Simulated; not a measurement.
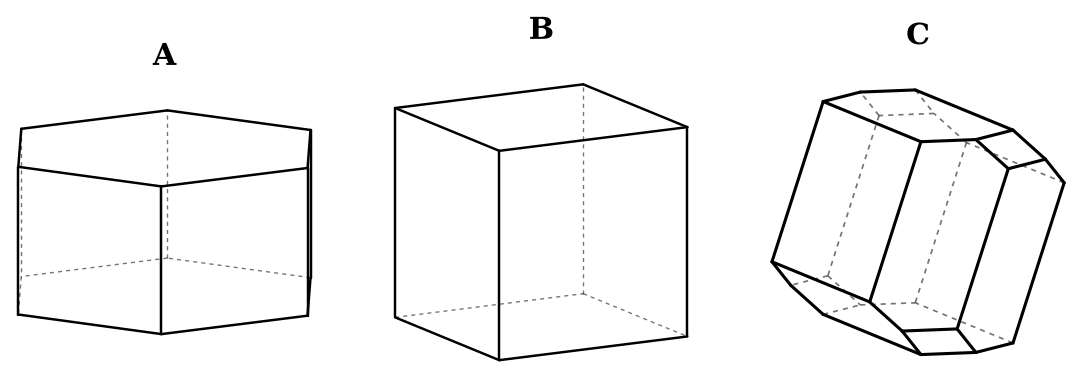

First Brillouin zones computed for the structures below (computed or model cells, partly hypothetical), each scaled to its frame and seen from the same direction (third Cartesian axis up).

### Match each zone to its crystal.
1. InSb, No. 221, Pm-3m, a = 3.77 Å, b = 3.77 Å, c = 3.77 Å, α = 90.00°, β = 90.00°, γ = 90.00°
2. SiGe, P6_3mc (No. 186), a = 3.91 Å, b = 3.91 Å, c = 6.45 Å, α = 90.00°, β = 90.00°, γ = 120.00°
3. InSe, C2/m (No. 12), a = 11.76 Å, b = 4.11 Å, c = 4.70 Å, α = 90.00°, β = 110.33°, γ = 90.00°

A is 2 (primitive hexagonal, a hexagonal prism); B is 1 (simple cubic, a parallelepiped); C is 3 (base-centred monoclinic, a truncated octahedron).

Time and hardware: 3 timed runs behind this took 1.3 s to 3.2 min of wall time each, on 2 to 4 threads of various Arm Neoverse processors. Shared hosts; development build.
